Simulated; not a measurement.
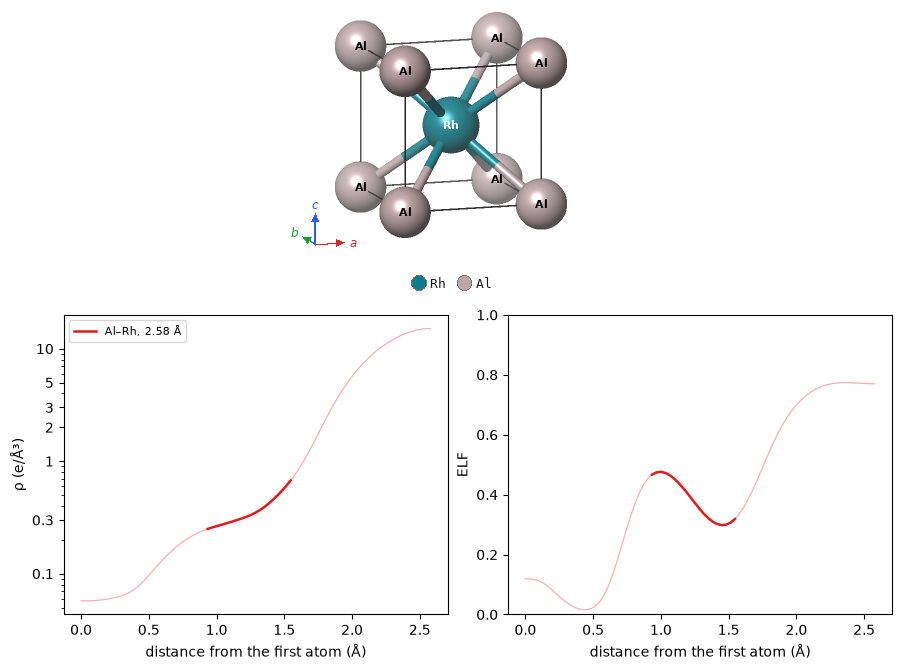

AlRh. Valence pseudo-density and ELF along straight lines between neighbouring atoms. Thin, pale parts lie inside the atomic spheres. The structure is drawn too.

Space group Pm-3m; a structure from a database of computed crystals, not necessarily the ambient phase.

The calculation used an electronic-structure code, Kohn-Sham DFT of a periodic cell, PBE0, spin-orbit coupling, built-in PAW.

Core electrons are frozen (PAW), and the valence fields are smoothed inside the atomic spheres.

Question: What can be read from the curves?

Answer: Al–Rh (2.58 Å): ρ is about 0.35 e/Å³ halfway; the ELF is about 0.35 at the midpoint (no shared electron pair shows on this line).

The PBE0 single point with spin-orbit coupling behind this (2 atoms in its input) took 28 s of wall time on one NVIDIA H100 GPU, with 2 threads of AMD EPYC 7R13 (Zen 3). The host was shared with other jobs. The program was a development build.
